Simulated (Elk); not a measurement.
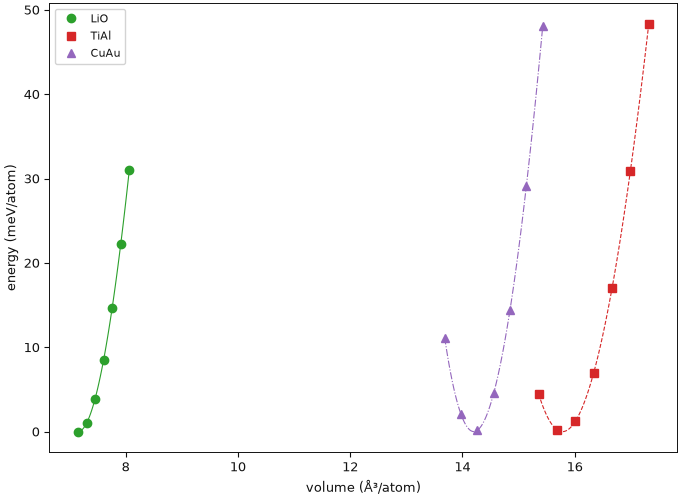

The figure shows the energy against volume, with one curve for each compound, for CuAu, LiO and TiAl (all in space group P4/mmm (No. 123)).

How it was computed, with Elk 11.2.3 (patched build): all-electron LAPW DFT, no spin polarisation; energies at scaled volumes of the given cell, shape and fractions fixed, counted from the fit's minimum, third-order Birch-Murnaghan fit. Level: PBEsol.

occupations Fermi–Dirac; smearing width 0.05 eV; potentials APW+lo converged.

Settings that differ: LiO: k mesh 10×10×12; TiAl: k mesh 9×9×7; CuAu: k mesh 9×9×7.

### Order the curves by fitted equilibrium volume, smallest first.

LiO 7.155, CuAu 14.202, TiAl 15.781 Å³/atom.

### Order the curves by fitted bulk modulus, smallest first.

LiO 105.7, TiAl 120.5, CuAu 173.8 GPa.

Note: the fit and the printed pressures may not fully agree, or the minimum may lie near the end of the range (LiO); spin-orbit coupling left out, heavy elements (CuAu); the atomic fractions, and in a volume scan the shape, are frozen while scaling, which makes layered, chain and framework solids too stiff.

The computed values:

LiO:
```csv
volume (Å³/atom),energy (meV/atom)
7.1516,0.00
7.3038,0.99
7.4560,3.89
7.6081,8.52
7.7603,14.67
7.9125,22.20
8.0646,30.97
```

TiAl:
```csv
volume (Å³/atom),energy (meV/atom)
15.36,4.45
15.68,0.22
16.01,1.24
16.34,6.99
16.67,17.04
16.99,30.94
17.32,48.35
```

CuAu:
```csv
volume (Å³/atom),energy (meV/atom)
13.68,11.15
13.97,2.06
14.27,0.14
14.56,4.57
14.85,14.45
15.14,29.16
15.43,48.08
```

Wall time of the runs with 2 atoms in the input: PBEsol equation of state (2 runs), 5 to 19 min each; PBEsol single point, 14 min. They ran on 2 threads of various Arm Neoverse and Intel Xeon processors. Launch command: `OMP_NUM_THREADS=2 elk`. The times give a sense of scale, and aren't a controlled comparison. The hosts were shared with other jobs, which can slow a run.
